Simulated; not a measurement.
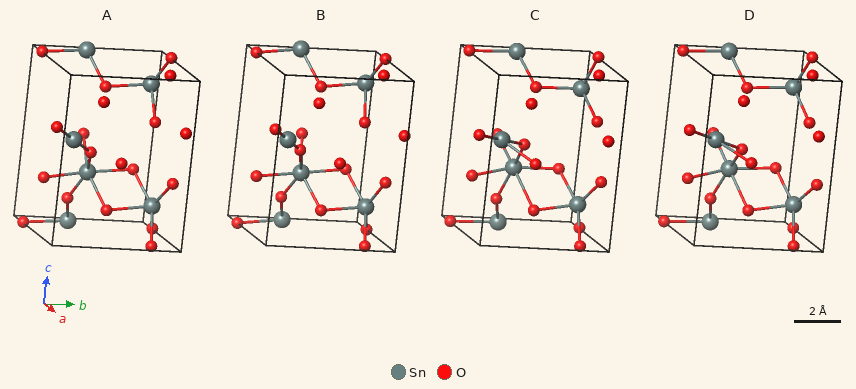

4 geometries from one relaxation of a defect cell of composition Sn$_{5}$O$_{12}$ (cell charge −4) (started half-way along a vacancy jump, in the symmetry of that start), in shuffled order. A ball-and-stick model of the cell of the calculation, reduced to other axes (origin shifted), seen slightly off an axis. Lengths and directions refer to the drawn axes.

Level of theory: DFT PBEsol, scalar-relativistic, plane waves, PAW. Settings: plane-wave cutoff 420 eV; k-point mesh 6 × 6 × 6; occupations gaussian; smearing width 0.05 eV; no spin polarisation; atoms relaxed in a fixed cell; force threshold 0.02 eV/Å; at most 60 steps.

Question: Put them in the order of the run, from the start to the converged end.

Answer: B, A, D, C. They are steps 0, 2, 5, 12, at +35.468 eV per cell of the calculation, +6.125 eV per cell of the calculation, +0.285 eV per cell of the calculation relative to the last. The largest moves, 0.93 Å, are those of O atoms. By element the largest moves are O 0.93 Å, Sn 0.45 Å. The cell doesn't change. Near-neighbour distances that change, for instance: O–Sn 2.853 → 2.036 Å, O–Sn 1.282 → 1.922 Å, O–Sn 2.063 → 2.423 Å, O–Sn 2.080 → 2.249 Å. New near contacts form: O–Sn (2.85 → 2.04 Å). Bond angles that change, for instance: O–Sn–O 76.5° → 104.1°, Sn–O–Sn 155.0° → 128.6°, O–Sn–O 152.9° → 173.5°. After 10 accepted moves (12 points after the start) the energy has fallen by 35.468 eV per cell of the calculation. Largest force component: 73 eV/Å at the start, 0.0058 eV/Å at the end. The line search rejected the trial step at point 6 of the run, counted from 0. 1 step only repeated the SCF at the same geometry. Cost: 5.1 min on 4 threads of Intel(R) Xeon(R) 6975P-C (Granite Rapids), with other jobs on the host, peak memory 2.1 GiB.

Limits of the set-up: the periodic images lie only 5.7 Å apart, so the values are limited by the cell's size; the cell is charged, on a uniform background, and energies carry no finite-size correction.
